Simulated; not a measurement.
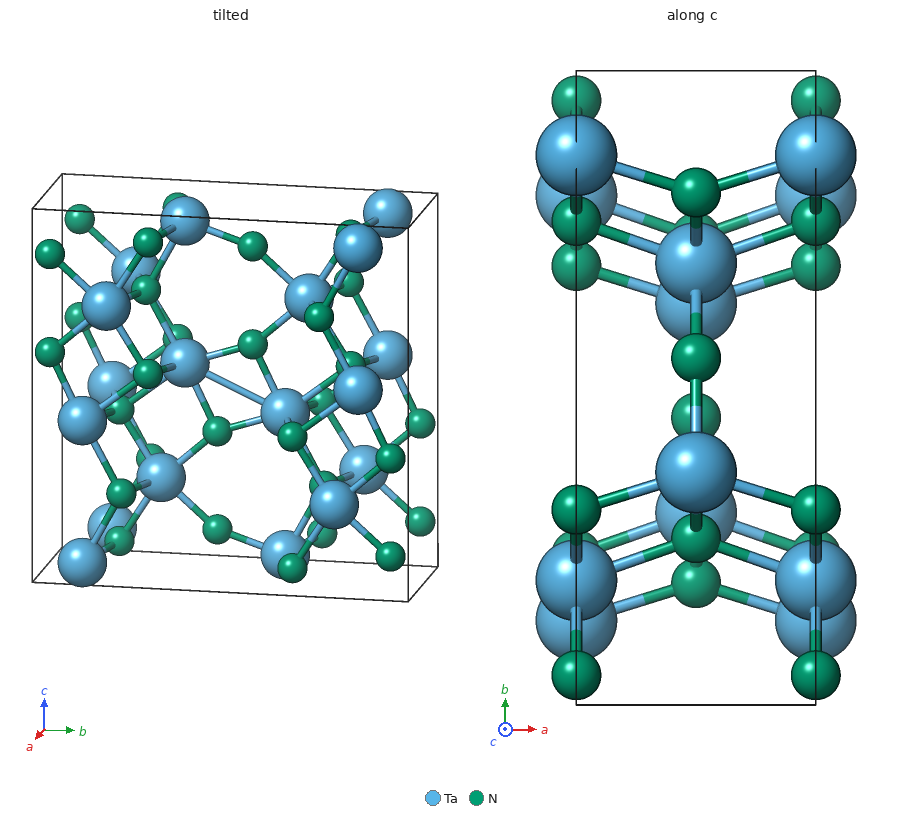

Ball-and-stick model, viewed slightly off an axis and along the c axis. The outline marks the conventional unit cell.

Ta₃N₅, space group Cmcm (No. 63), a = 3.87 Å, b = 10.26 Å, c = 10.30 Å, α = 90.00°, β = 90.00°, γ = 90.00°.

The calculation used an electronic-structure code, DFT r2SCAN, scalar-relativistic, plane waves, PAW, with a plane-wave cutoff of 500 eV, k-points about 0.22 Å⁻¹ apart, Gaussian smearing of 0.02 eV, no spin polarisation.

**Does it come out as a metal, or with a gap?**

A semiconductor at this level, with a gap of 1.60 eV, indirect; the smallest direct gap is 1.84 eV.

**What pressure does the calculation give for this cell?**

The computed pressure is 0.0 GPa, close to zero.

Starting structure: a structure as deposited in the Crystallography Open Database. Earlier steps of the study, as a rule a relaxation of our own, may have changed the cell and positions, so they can lie some per cent off the listed ones. It was run through an electronic-structure code as a DFT input.

Cost: the r2SCAN single point behind this (16 atoms in its input) needed 2.9 min (wall time) on 4 threads of Intel Xeon at 2.7 GHz, with a peak memory of 3.2 GiB. The host was shared, so the time is rough. The program was a development build.
